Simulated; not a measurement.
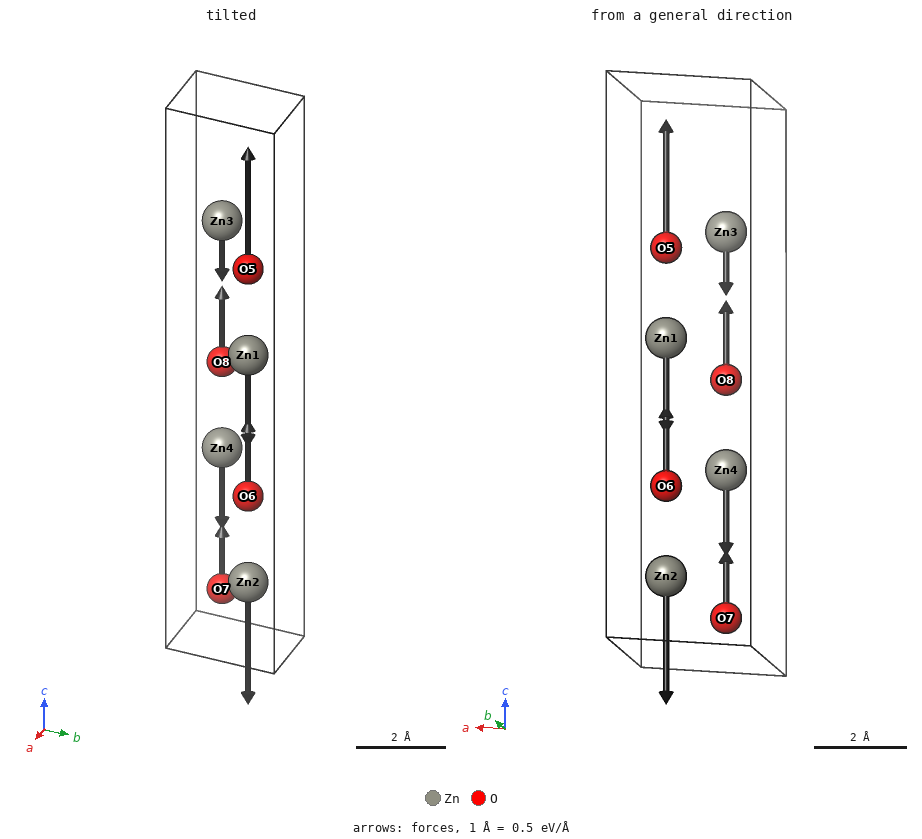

This spheres-only model is shown slightly off an axis and from a general direction. Lines trace the edges of the simulation cell. The arrows are the computed forces on the atoms.

System: ZnO. Method used: DFT PBE, scalar-relativistic, plane waves, PAW. It ran with an energy cutoff of 420 eV, a 9×9×3 grid in reciprocal space, Gaussian smearing of 0.05 eV, no spin polarisation.

**Do the forces show a relaxed structure?**

No. The atoms still feel forces of up to about 1.3 eV/Å, far above a usual threshold of 0.01 to 0.03 eV/Å.

**How large is the mean force on each element?**

Mean magnitudes: about Zn 0.83 eV/Å, O 0.83 eV/Å.

The model was built from a measured structure from the Crystallography Open Database. The crystal was then opened or pressed together across a cut. The program was used for an electronic-structure calculation on it.

Timing: the PBE single point behind this (8 atoms in its input) took 9.7 s of wall time on 2 threads of Arm Neoverse V2, with a peak memory of 0.41 GiB. The host was shared with other jobs. The program was a development build.
